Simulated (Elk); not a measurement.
**LuAs: single-point calculation**

The run: single-point calculation of LuAs (Fm-3m, 2 atoms in the cell). Method and program: DFT, LDA (Perdew-Wang), all-electron APW+lo, Dirac cores, scalar-relativistic bands; ground state, no spin polarisation (Elk 11.2.3 (patched build)).

The structure derives from a Materials Project entry.

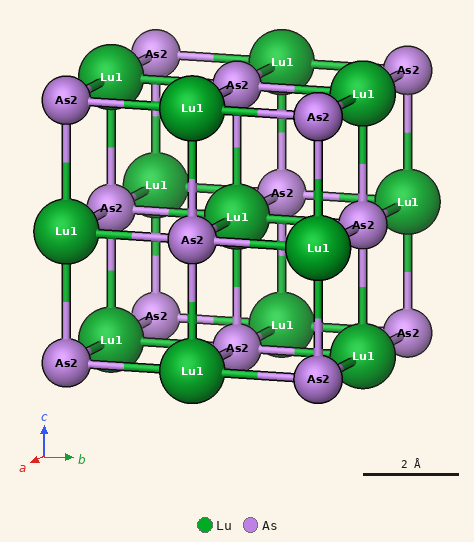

Fig. 1: The input geometry (ball-and-stick view of the cell 4 times as large as that of the calculation, set on its symmetry axes, seen slightly off an axis; atoms are numbered from 1 in the order of the input).

**Input file (elk.in)**
```
tasks
  0

xctype
  3

rgkmax
  7.5

gmaxvr
  14.0

lmaxapw
  9

lmaxo
  7

lmaxi
  2

nrmtscf
  1.5

lradstp
  4

nempty
  5

epspot
  1e-06

epsengy
  0.0001

maxscl
  150

swidth
  0.002

sppath
  './'

avec
  0.00000000000 5.36340320128 5.36340320128
  5.36340320128 0.00000000000 5.36340320128
  5.36340320128 5.36340320128 0.00000000000

atoms
  2
  'Lu.in'
  1
  0.500000000000 0.500000000000 0.500000000000   0.000 0.000 0.000
  'As.in'
  1
  0.000000000000 0.000000000000 0.000000000000   0.000 0.000 0.000

ngridk
  8 8 8
```

Machine: 1 thread of Intel Xeon (Sapphire Rapids), 64 GiB of memory available, shared host.

Command:
```bash
OMP_NUM_THREADS=1 elk
```

**Standard output**
```
┌─────────────────────────────────┐
│ Elk code version 11.2.3 started │
└─────────────────────────────────┘

┌──────────────────┐
│ Current task : 0 │
└──────────────────┘

Info(findsymcrys): atomic basis shift (lattice) :
  0.5000000000      0.5000000000      0.5000000000
See GEOMETRY.OUT for new atomic positions

Warning(gndstate): core states of species 2 leak from the muffin-tin :   0.3073051678E-03

┌──────────────────┐
│ Elk code stopped │
└──────────────────┘
```

**INFO.OUT (set-up, first and last loops)**
```
┌─────────────────────────┐
│ Elk code version 11.2.3 │
└─────────────────────────┘

All units are atomic (Hartree, Bohr, etc.)

┌─────────────────────────────────────────────────┐
│ Ground-state run starting from atomic densities │
└─────────────────────────────────────────────────┘

Lattice vectors :
   0.000000000       5.363403201       5.363403201
   5.363403201       0.000000000       5.363403201
   5.363403201       5.363403201       0.000000000

Reciprocal lattice vectors :
 -0.5857461272      0.5857461272      0.5857461272
  0.5857461272     -0.5857461272      0.5857461272
  0.5857461272      0.5857461272     -0.5857461272

Unit cell volume      :    308.5683202
Brillouin zone volume :   0.8038745302

Muffin-tin inner radius fraction :   0.1000000000E-01

Nuclei treated as point charges

Species : 1 (Lu)
 parameters loaded from : Lu.in
 name : lutetium
 nuclear charge    :   -71.00000000
 electronic charge :    71.00000000
 atomic mass :    318945.3298
 muffin-tin radius :    2.660000000
 number of radial points in muffin-tin :   1049
 inner part over the whole radius :   0.9699914743E-02
 number on inner part of muffin-tin    :    757
 approximate nuclear radius :   0.9954169502E-04
 number of mesh points to nuclear radius :    407
 atomic positions (lattice), magnetic fields (Cartesian) :
  1 :   0.00000000  0.00000000  0.00000000    0.00000000  0.00000000  0.00000000

Species : 2 (As)
 parameters loaded from : As.in
 name : arsenic
 nuclear charge    :   -33.00000000
 electronic charge :    33.00000000
 atomic mass :    136573.7220
 muffin-tin radius :    2.280000000
 number of radial points in muffin-tin :    749
 inner part over the whole radius :   0.9568560160E-02
 number on inner part of muffin-tin    :    533
 approximate nuclear radius :   0.7712558785E-04
 number of mesh points to nuclear radius :    271
 atomic positions (lattice), magnetic fields (Cartesian) :
  1 :   0.50000000  0.50000000  0.50000000    0.00000000  0.00000000  0.00000000

Total number of atoms per unit cell :    2
Total muffin-tin volume :    128.4846385
 ratio of muffin-tin to unit cell volume :   0.4163895971

Spin treatment :
 spin-unpolarised

Number of Bravais lattice symmetries :   48
Number of crystal symmetries         :   48
Crystal has inversion symmetry
Real symmetric eigensolver will be used

k-point grid :      8     8     8
k-point offset :    0.000000000       0.000000000       0.000000000
k-point set is reduced with full crystal symmetry group
Total number of k-points :       29

Muffin-tin radius times maximum |G+k| :    7.500000000
 using average radius
Maximum |G+k| for APW functions       :    3.036437247
Maximum (1/2)|G+k|²                   :    4.609975577
Maximum |G| for potential and density :    14.00000000
Constant for pseudocharge density :    9
 order of it for each species :   16  16
 order of it for pair densities of each species (exact exchange by exxq0 0: 17) :   13   9
Radial integration step length :    4

G-vector grid sizes :     35    35    35
Number of G-vectors :    14331

Maximum angular momentum used for
 APW functions            :    9
 outer part of muffin-tin :    7
 inner part of muffin-tin :    2

Total nuclear charge    :   -104.0000000
Total core charge       :    64.00000000
Total valence charge    :    40.00000000
Total excess charge     :    0.000000000
Total electronic charge :    104.0000000

Effective Wigner radius, rₛ :   0.8914078670

Number of empty states         :     10
Total number of valence states :     31
Total number of core states    :     64

Third-order local-orbitals added for an l without core states : T
Total number of local-orbitals :     54

Exchange-correlation functional :      3     0     0
 Perdew-Wang/Ceperley-Alder, Phys. Rev. B 45, 13244 (1992)
 gradient requirement :    0
 local density approximation (LDA)

Smearing type :    3
 Fermi-Dirac
Smearing width :   0.2000000000E-02
Effective electronic temperature (K) :    631.5500496

Mixing type :    3
 Broyden mixing, J. Phys. A: Math. Gen. 17, L317 (1984)

Kohn-Sham potential initialised from atomic data

┌──────────────────────────────┐
│ Self-consistent loop started │
└──────────────────────────────┘

┌─────────────────┐
│ Loop number : 1 │
└─────────────────┘

Energies :
 Fermi                       :     0.14205919504511
 sum of occupied eigenvalues :     -10217.228221063
 electron kinetic            :      18543.494235855
 core electron kinetic       :      17872.724485186
 Coulomb                     :     -35000.308466996
 Coulomb potential           :     -28266.873060128
 nuclear-nuclear             :     -1548.0699271330
 electron-nuclear            :     -38665.641305641
 Hartree                     :      5213.4027657773
 Madelung                    :     -20866.871936932
 xc potential                :     -493.84939678987
 exchange                    :     -363.76401102357
 correlation                 :     -10.270095583515
 electron entropic           :    -0.35726287359913E-04
 total energy                :     -16830.848373475

Charges :
 core                        :    64.00000000
 valence                     :    40.00000000
 interstitial                :    3.618670170
 muffin-tins (core leakage)
  species : 1 (Lu)
   atom 1                    :    68.78561251     (  0.8578574864E-06)
  species : 2 (As)
   atom 1                    :    31.59571732     (  0.3127944382E-03)
 total in muffin-tins        :    100.3813298
 total calculated charge     :    103.9991953
 total charge                :    104.0000000
 error                       :   0.8047120025E-03

[... loops left out ...]

┌──────────────────┐
│ Loop number : 17 │
└──────────────────┘

Energies :
 Fermi                       :     0.25280152424852
 sum of occupied eigenvalues :     -10209.972598362
 electron kinetic            :      18548.467961552
 core electron kinetic       :      17873.528260117
 Coulomb                     :     -35004.718147465
 Coulomb potential           :     -28261.936403223
 nuclear-nuclear             :     -1548.0699271330
 electron-nuclear            :     -38679.452236697
 Hartree                     :      5222.8040163646
 Madelung                    :     -20873.749945854
 xc potential                :     -496.50415669092
 exchange                    :     -363.97175144901
 correlation                 :     -10.273191154672
 electron entropic           :    -0.97293823638179E-04
 total energy                :     -16830.495225811

Charges :
 core                        :    64.00000000
 valence                     :    40.00000000
 interstitial                :    3.676040418
 muffin-tins (core leakage)
  species : 1 (Lu)
   atom 1                    :    69.00033783     (  0.7660831756E-06)
  species : 2 (As)
   atom 1                    :    31.32362175     (  0.3073051678E-03)
 total in muffin-tins        :    100.3239596
 total calculated charge     :    103.9992316
 total charge                :    104.0000000
 error                       :   0.7684058896E-03

┌──────────────────────────────┐
│ Self-consistent loop stopped │
└──────────────────────────────┘

Warning : core states of species 2 leak from the muffin-tin :   0.3073051678E-03

Wrote STATE.OUT
```

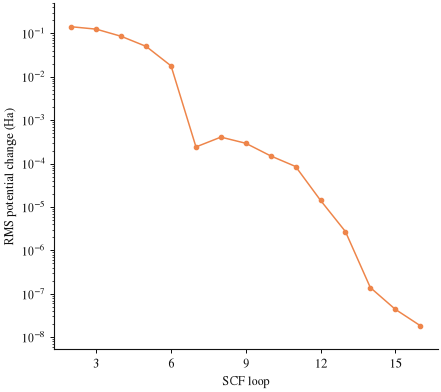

Fig. 2: Convergence of the self-consistent field: RMS potential change against the SCF loop. The residual falls almost steadily, with no more than small rises.

**Results in brief**

| quantity | value |
| --- | --- |
| outcome | converged |
| space group (tolerance 0.01 Å) | Fm-3m (225) |
| total energy | −16830.495226 hartree |
| Fermi energy | 0.252802 hartree |
| wall time | 16 s |
| peak memory | 0.07 GiB |

**Remarks**

Warnings of the run: core states of species 2 leak from the muffin-tin.
